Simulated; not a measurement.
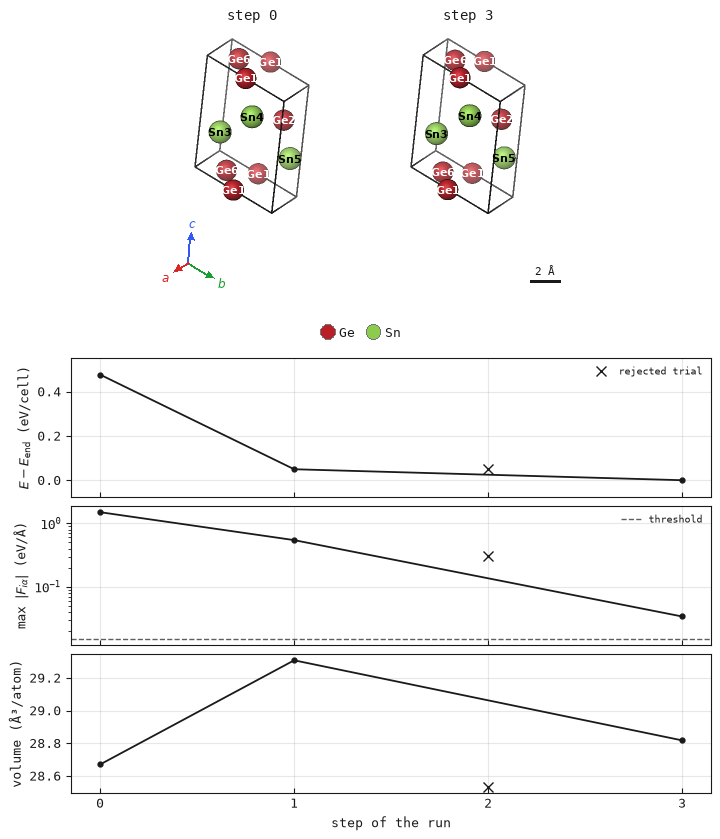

First and last geometry of a relaxation of solid SnGe (set up in Cm), with the history of the run. The picture is a spheres-only view of the cell of the calculation, seen slightly off an axis.

Case: 3 of 6 Ge sites taken by Sn, cell and atoms relaxed.

Level of theory: DFT r2SCAN, scalar-relativistic, plane waves, PAW. Set-up: plane-wave cutoff 500 eV; k-point mesh 10 × 10 × 10; occupations gaussian; smearing width 0.1 eV; no spin polarisation; cell and atoms relaxed; force threshold 0.015 eV/Å; at most 60 steps.

Question: Read the history and describe the run.

Answer: The run was cut off at its time limit before the relaxation converged, so the last structure is only a point on the way. The largest move relative to the cell is that of Sn5, 0.15 Å roughly along −b. By element the largest moves are Sn 0.15 Å, Ge 0.14 Å. The drawn cell changes as follows: a 4.328 → 4.327 Å (0.0 %), b 6.121 → 6.149 Å (+0.5 %), c 7.497 → 7.510 Å (+0.2 %), α 114.1° → 114.2°; the volume changes by +0.5 %. Near-neighbour distances that change, for instance: Sn3–Sn4 2.651 → 2.834 Å, Ge2–Ge6 2.651 → 2.468 Å, Sn3–Sn5 2.651 → 2.790 Å, Ge1–Ge6 2.651 → 2.546 Å. Bond angles that change, for instance: Sn3–Sn5–Sn3 109.5° → 101.7°, Ge6–Ge1–Ge6 109.5° → 116.4°, Ge1–Sn5–Ge2 109.5° → 115.4°. The space group stays Cm (No. 8). The energy falls by 0.476 eV per cell of the calculation in 2 accepted moves (3 points after the start). Largest force component: 1.5 eV/Å at the start, 0.034 eV/Å at the end. The pressure goes from 1.46 to −0.12 GPa. The line search rejected the trial step at point 2 of the run, counted from 0. Cost: 12 min on 1 thread of AMD EPYC 9R45 96-Core Processor (Zen 5), with other jobs on the host, peak memory 2.4 GiB.
